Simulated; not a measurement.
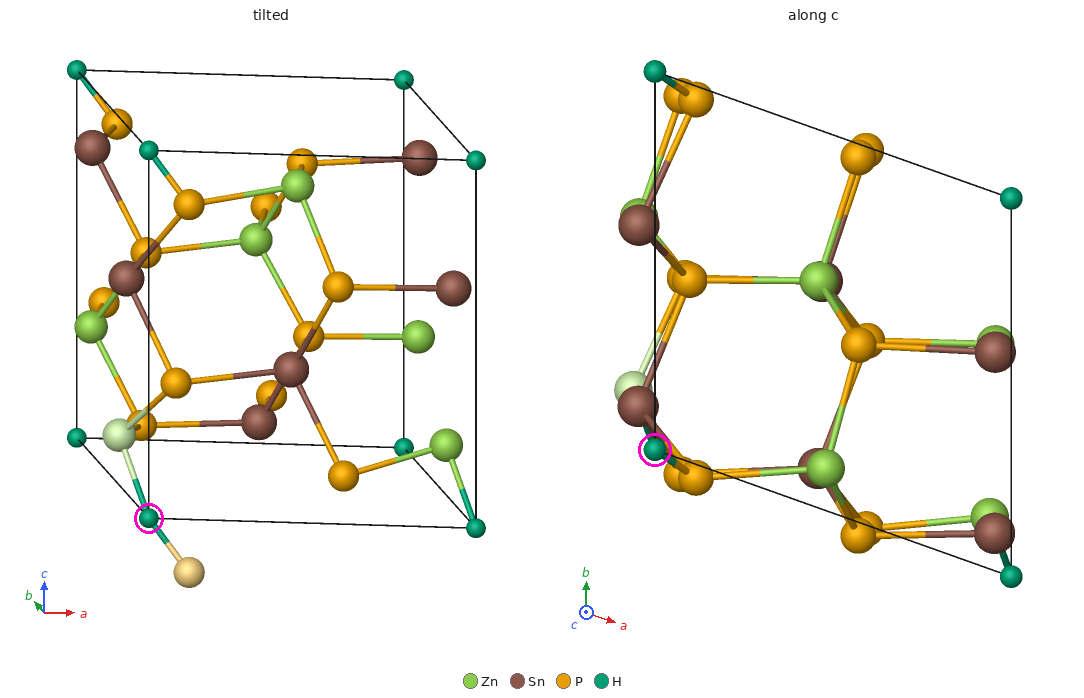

The figure gives a ball-and-stick picture of the atoms, viewed slightly off an axis and along the c axis. One simulation cell is framed, with atoms on its boundary repeated. The neighbours of the ringed atom that lie outside the box are added in fainter colours.

The composition is Zn4Sn4P8H.

What is Sn bonded to?

Answer. Four P in a distorted tetrahedral arrangement.

Which atom does the ring mark, and what are its neighbours?

Answer. It is the only hydrogen atom in the cell, bonded to one Zn and one P in a bent arrangement.

What kind of network do the bonds form?

Answer. The bonds build a three-dimensional framework.

It derives from a structure listed in the Materials Project, repeated into a supercell with a point defect put in. Later steps of the study changed the cell or its atoms. It was run through an electronic-structure code as a DFT input.

Run time: the PBE path search behind this (17 atoms in its input) took 68 s of wall time on 4 threads of Intel Xeon Platinum 8581C (Emerald Rapids), with a peak memory of 1.5 GiB. The host was shared, and the program was a development build.
